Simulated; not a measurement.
Os

```cif
data_structure
_symmetry_space_group_name_H-M 'P 1'
_symmetry_Int_Tables_number 1
_cell_length_a 2.7341
_cell_length_b 2.7341
_cell_length_c 4.3197
_cell_angle_alpha 90.000
_cell_angle_beta 90.000
_cell_angle_gamma 120.000
_cell_volume 27.96
loop_
_atom_site_label
_atom_site_type_symbol
_atom_site_fract_x
_atom_site_fract_y
_atom_site_fract_z
_atom_site_occupancy
Os1 Os 0.66667 0.33333 0.75000 1
Os2 Os 0.33333 0.66667 0.25000 1
```

Space group P6₃/mmc; computed pressure about −4 GPa in this cell.

Computed with Kohn-Sham DFT of a periodic cell, HSE06, spin-orbit coupling, built-in PAW.

Q: What can the converged valence pseudo-density and electron localisation function tell about the bonding?

A: Os–Os (2.73 Å): the density is about 0.45 e/Å³ at the midpoint; the ELF is about 0.40 at the midpoint.

Q: Does the calculation give a band gap?

A: It has no gap at the Fermi level at this level of theory.

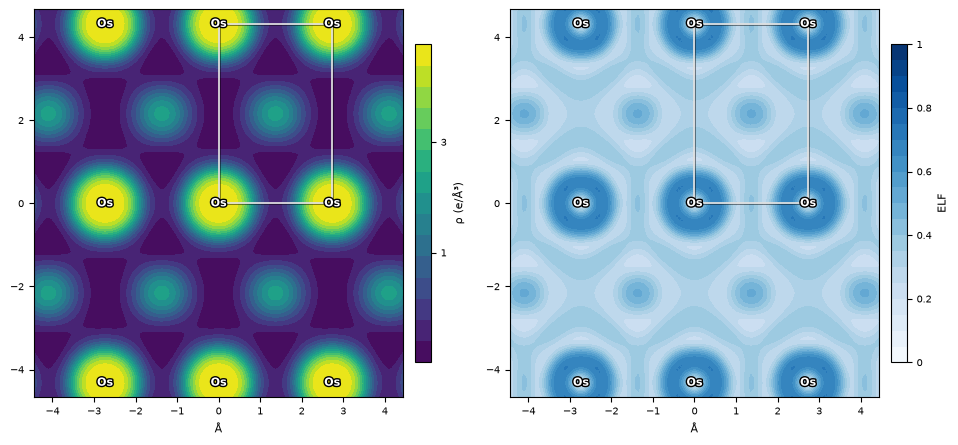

Computed valence pseudo-density and electron localisation function on the (100) plane of the conventional cell, in this order. Atoms just off the plane (Os, 0.8 Å away) can leave unmarked features too.

The density is the valence pseudo-density of a PAW calculation; it isn't the true density close to the nuclei.

Time and hardware: the HSE06 single point with spin-orbit coupling behind this (2 atoms in its input) took 1.9 min of wall time on 2 threads of Intel Xeon at 2.5 GHz (Skylake/Cascade Lake), with a peak memory of 0.71 GiB. The host was shared, so the time is rough. The program was a development build.
